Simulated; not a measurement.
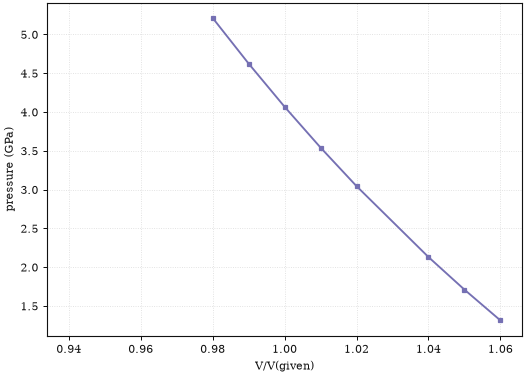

The figure shows the pressure against V/V(given) for HgTe, space group F-43m (No. 216).

Cell as given: a = 4.559 Å, b = 4.559 Å, c = 4.559 Å, α = 60.00°, β = 60.00°, γ = 60.00°; 2 atoms.

Calculation: periodic Kohn-Sham DFT of a crystal at fixed atoms, scaled to the stated factor times the given cell; pressure positive in compression. Level: PBE, no spin-orbit coupling.

- method: all-electron PAW
- relativity: scalar
- k mesh: 11×11×11
- occupations: Fermi–Dirac
- smearing width: 0.03 eV
- nucleus: Gaussian

V(given) is 33.50 Å³/atom.

The points at V/V(given) 0.94, 0.95 and 0.96 are left out of the plot. What values does the calculation give there?

| V/V(given) | pressure (GPa) |
| --- | --- |
| 0.94 | 7.936 |
| 0.95 | 7.196 |
| 0.96 | 6.497 |

Limits of the calculation: no spin-orbit coupling on heavy atoms; the volumes run don't bracket the minimum of the energy, so any equilibrium value is extrapolated.

Timing: 11 timed runs behind this (inputs of 2 atoms) took 8 to 17 s of wall time each (median 8.9 s), on one thread of Intel Xeon Platinum 8488C (Sapphire Rapids). The hosts were shared, and the program was a development build.
